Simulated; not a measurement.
System: SrIn₂, space group P6_3/mmc (No. 194).

Starting cell:
```
CELL_PARAMETERS angstrom
4.99696 0.00000 0.00000
-2.49848 4.32750 0.00000
0.00000 0.00000 7.95063
ATOMIC_POSITIONS crystal
Sr 0.00000 0.00000 0.75000
Sr 0.00000 0.00000 0.25000
In 0.33333 0.66667 0.95418
In 0.66667 0.33333 0.45418
In 0.33333 0.66667 0.54582
In 0.66667 0.33333 0.04582
```

Calculation: one atom of a crystal moved along a line, all else fixed, by plane-wave density functional theory with PAW datasets, free energies less that of the undisturbed cell, pressure positive in compression; scalar-relativistic. Level: PBEsol, no spin polarisation.

wave cutoff 420 eV; k mesh 12×12×6; occupations Gaussian; smearing width 0.15 eV; k shift (0, 0, 0) (mesh steps); start relaxed; moved atom 1; direction (0.7071, 0.7071, 0) (Cartesian unit vector).

What does the calculation give for the energy change, force along the direction (sum over moved atoms) and pressure against displacement? The displacement takes the values −0.1000, −0.0333, 0.0000, 0.0667 Å.

The energy rises on both sides of the starting structure, which is therefore the lowest of these points. The energy change is 0.0201 eV/cell at displacement −0.1000 Å and 0.0084 eV/cell at 0.0667 Å; the lowest computed point is at displacement 0.0000 Å (0.0000 eV/cell), and no other minimum shows. The force along the direction (sum over moved atoms) falls from 0.4088 eV/Å at displacement −0.1000 Å to −0.2505 eV/Å at 0.0667 Å, and changes sign near 0.000 Å. The pressure goes from 0.059 GPa at displacement −0.1000 Å to 0.029 GPa at 0.0667 Å, not monotonically, with a low of 0.007 GPa at 0.0000 Å.

```json
{"displacement (Å)": "-0.1000", "energy change (eV/cell)": "0.0201", "force along the direction (sum over moved atoms) (eV/Å)": "0.4088", "pressure (GPa)": "0.059"}
{"displacement (Å)": "-0.0333", "energy change (eV/cell)": "0.0022", "force along the direction (sum over moved atoms) (eV/Å)": "0.1312", "pressure (GPa)": "0.012"}
{"displacement (Å)": "0.0000", "energy change (eV/cell)": "0.0000", "force along the direction (sum over moved atoms) (eV/Å)": "0.0000", "pressure (GPa)": "0.007"}
{"displacement (Å)": "0.0667", "energy change (eV/cell)": "0.0084", "force along the direction (sum over moved atoms) (eV/Å)": "-0.2505", "pressure (GPa)": "0.029"}
```

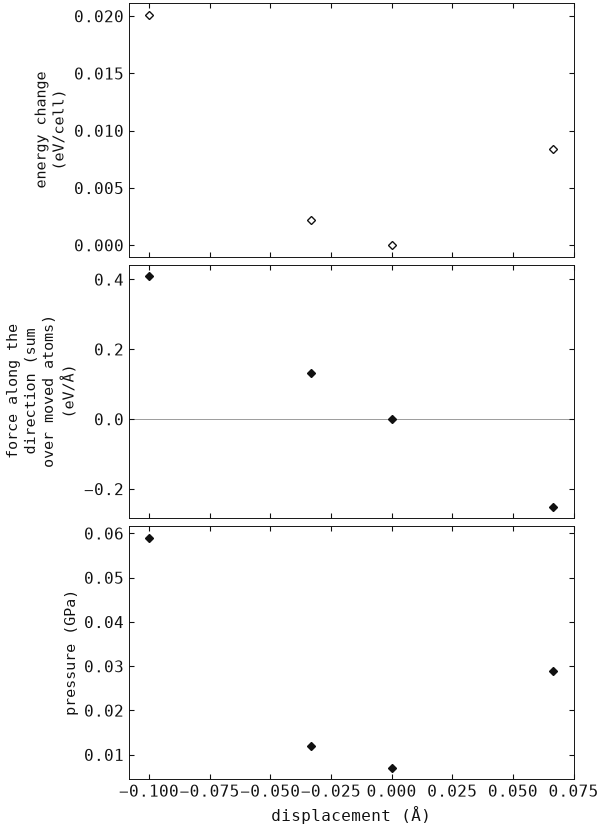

Time and hardware: 4 of the runs behind this (PBEsol single point; inputs of 6 atoms) took 32 s to 2.6 min of wall time each, on one thread of Arm Neoverse V2. Launch command: `dft run input.yaml --threads 1 --pin off --max-ram 2560MiB --backend cpu --events-out ev --progress --plain --runs-dir out`. The hosts were shared, so the times are rough. The program was a development build.
